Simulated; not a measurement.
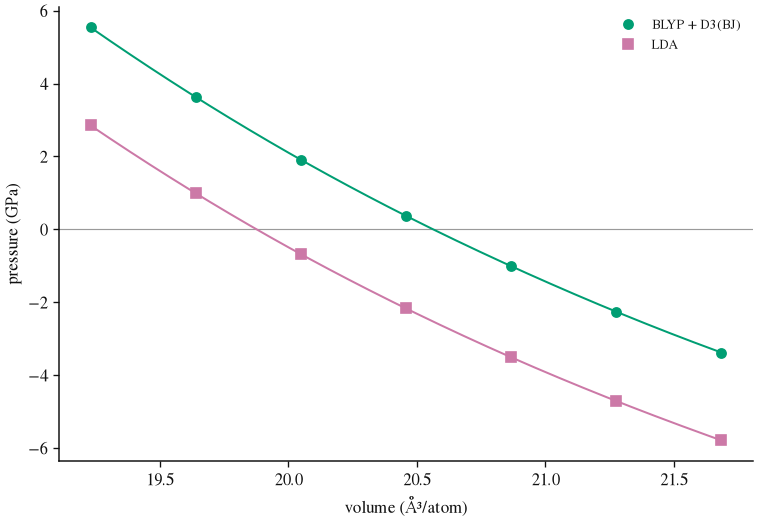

Calculation: plane-wave DFT, no spin polarisation; energies at scaled volumes of the given cell, shape and fractions fixed, counted from the fit's minimum, third-order Birch-Murnaghan fit. All runs: no spin polarisation.

- k mesh: 8×8×6
- occupations: Fermi–Dirac
- smearing width: 0.05 eV

Caption: Pressure against volume, with one curve for each functional, for P (space group Cmce).

Settings that differ: BLYP + D3(BJ): density cutoff 1680 eV, wave cutoff 420 eV, potentials built-in PAW; LDA: density cutoff 4350 eV, wave cutoff 870 eV, potentials JTH-PAW-LDA.

The fitted equilibrium volumes, smallest first, are LDA 19.877, BLYP + D3(BJ) 20.563 Å³/atom. The fitted bulk moduli, smallest first, are BLYP + D3(BJ) 71.4, LDA 80.3 GPa. For BLYP + D3(BJ), the pressure falls from 5.54 GPa at volume 19.23 Å³/atom to −3.38 GPa at 21.69 Å³/atom, and changes sign near 20.57 Å³/atom. For LDA, the pressure falls from 2.85 GPa at volume 19.23 Å³/atom to −5.79 GPa at 21.69 Å³/atom, and changes sign near 19.88 Å³/atom.

Caveats: the functional was run on potentials made for another functional (BLYP + D3(BJ)); shape and atomic fractions are frozen while scaling, which makes layered, chain and framework solids too stiff.

Wall time of the runs with 4 atoms in the input: BLYP+D3(BJ) single point (7 runs), 3.5 to 6.3 s each; LDA single point (7 runs), 7.8 to 9.4 s each; BLYP+D3(BJ) equation of state, 32 s; LDA equation of state, 61 s. They ran on 2 threads of AMD EPYC 7R43 (Zen 3). The times give a sense of scale, and aren't a controlled comparison. The hosts were shared, and the program was a development build.
